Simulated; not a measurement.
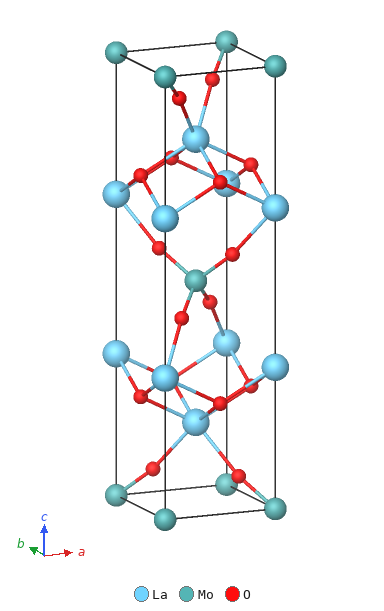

Crystal structure, ball-and-stick style, seen slightly off an axis. The conventional unit cell is drawn as a box.

The cell is given by a = 4.317 Å, b = 4.317 Å, c = 16.249 Å, α = 90.00°, β = 90.00°, γ = 90.00°.

The composition is La2MoO6.

### What are the crystal system and the lattice centring?

Body-centred tetragonal.

### Space group?

I-42m (No. 121), with La on 4e, Mo on 2a, O on 8i and O on 4d.

### What lies around La?

Each La has six O in a distorted trigonal prismatic arrangement at about 2.4 Å.

### What is Mo bonded to?

Each Mo has four O in a tetrahedral arrangement at about 1.8 Å.

### How do the bonded atoms link up through the crystal?

The bonds build a three-dimensional framework.

The cell started as a structure as deposited in the Crystallography Open Database. Earlier steps of the study may have refined or changed the cell and positions. It went into a calculation with the program.

Timing: the PBE single point behind this (27 atoms in its input) needed 7.8 s of wall time on 8 threads of Arm Neoverse V1, with a peak memory of 1.7 GiB. The host was shared, and the program was a development build.
